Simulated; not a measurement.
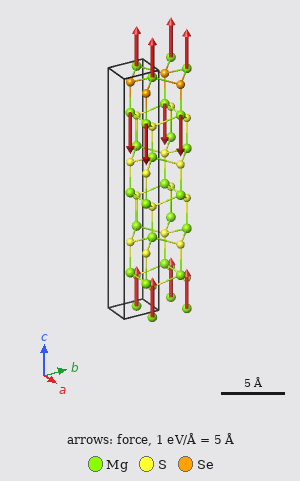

Starting geometry of solid Mg₆SeS₅ (set up in P3m1) with the computed forces as red arrows. A ball-and-stick model of the cell of the calculation, repeated 2 × 2 × 1 with one cell outlined, seen slightly off an axis.

Case: superlattice of 5 and 1 planes along [0 0 1].

Theory: DFT PBE, scalar-relativistic, plane waves, PAW. (plane-wave cutoff 420 eV; k-point mesh 9 × 9 × 2; occupations gaussian; smearing width 0.02 eV; no spin polarisation; cell and atoms relaxed; force threshold 0.01 eV/Å; at most 45 steps)

**Is this structure relaxed? If not, where do the atoms go?**

It isn't relaxed: the largest force vector, on a Mg atom, is 0.68 eV/Å. The final displacements follow the starting forces only in part (cosine between the two patterns 0.70). Over 2 accepted moves (3 points after the start) the energy falls by 95.3 meV per cell of the calculation. Largest force component: 0.68 eV/Å at the start, 0.0083 eV/Å at the end. Pressure: 0.09 GPa at the start and −0.02 GPa at the end. The SCF was repeated once at an unchanged geometry on a basis and grid sized afresh for the cell, which shifted the energy by less than 0.05 meV per cell of the calculation at most. The largest moves relative to the cell, 0.14 Å, are those of Mg atoms. By element the largest moves are Mg 0.14 Å, S 0.11 Å, Se 0.03 Å. The drawn cell changes at constant volume: a = b 4.090 → 4.088 Å (−0.1 %), c 19.643 → 19.662 Å (+0.1 %). Some distances before and after: Mg–Se 2.494 → 2.604 Å, Mg–Se 2.487 → 2.542 Å, Mg–S 2.494 → 2.472 Å. Bond angles that change, for instance: Se–Mg–Se 110.6° → 107.0°, Mg–Se–Mg 110.6° → 107.0°, S–Mg–Se 108.3° → 111.8°. The space group stays P3m1 (No. 156). The run took 63 s on 2 threads of Intel(R) Xeon(R) Platinum 8488C (Sapphire Rapids), with other jobs on the host, peak memory 0.8 GiB.
